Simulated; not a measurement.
Start from this file.

```
Na Sb Se
1.0
     4.11662    0.00000    0.00000
    -2.05831    3.56510    0.00000
     0.00000    0.00000   21.03153
Na Sb Se
3 3 6
Direct
  0.00000 0.00000 0.00000
  0.66667 0.33333 0.33333
  0.33333 0.66667 0.66667
  0.66667 0.33333 0.83333
  0.33333 0.66667 0.16667
  0.00000 0.00000 0.50000
  0.00000 0.00000 0.75501
  0.33333 0.66667 0.91165
  0.66667 0.33333 0.08835
  0.00000 0.00000 0.24499
  0.33333 0.66667 0.42168
  0.66667 0.33333 0.57832
```

Question: Give a crystallographic description of this input.

Answer: The stoichiometry is NaSbSe₂. It is rhombohedral (trigonal R), space group R-3m (No. 166). Its structure type: α-NaFeO₂ type. Counting shared atoms by their share gives 3 Na, 3 Sb, 6 Se, or 12 atoms. Each Na has six Se in an octahedral arrangement at 3.02 Å. The Sb atoms are each bonded to six Se in an octahedral arrangement at 2.89 Å. The Se atoms are each bonded to three Sb and three Na in an octahedral arrangement (2.89 Å to Sb, 3.02 Å to Na). With all bonds counted the structure is a three-dimensional framework. Leaving out the bonds to Na, what remains is SbSe2 layers parallel to (001).

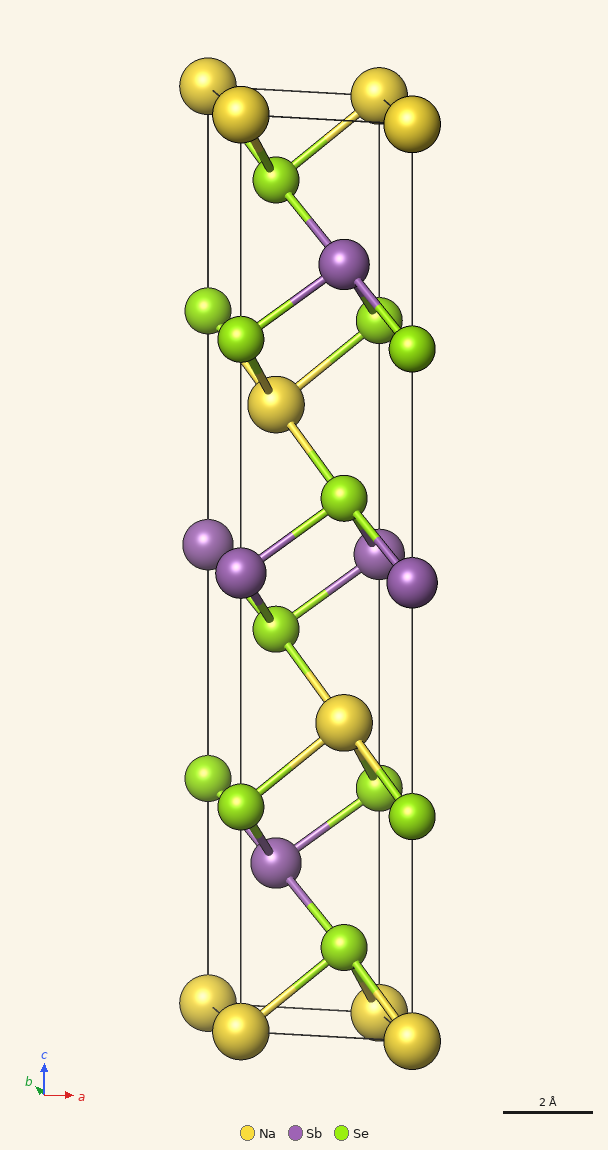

A ball-and-stick picture of a crystal structure, seen slightly off an axis. The lines enclose the conventional unit cell; boundary atoms appear with their images. Colours: sodium yellow, antimony purple, selenium green.

It goes back to a structure listed in the Materials Project. Earlier steps of the study may have refined or changed the cell and positions. The program was used for an electronic-structure calculation on it.

Time and hardware: the PBE single point behind this (4 atoms in its input) took 14 s of wall time on one thread (processor not recorded). The program was a development build.
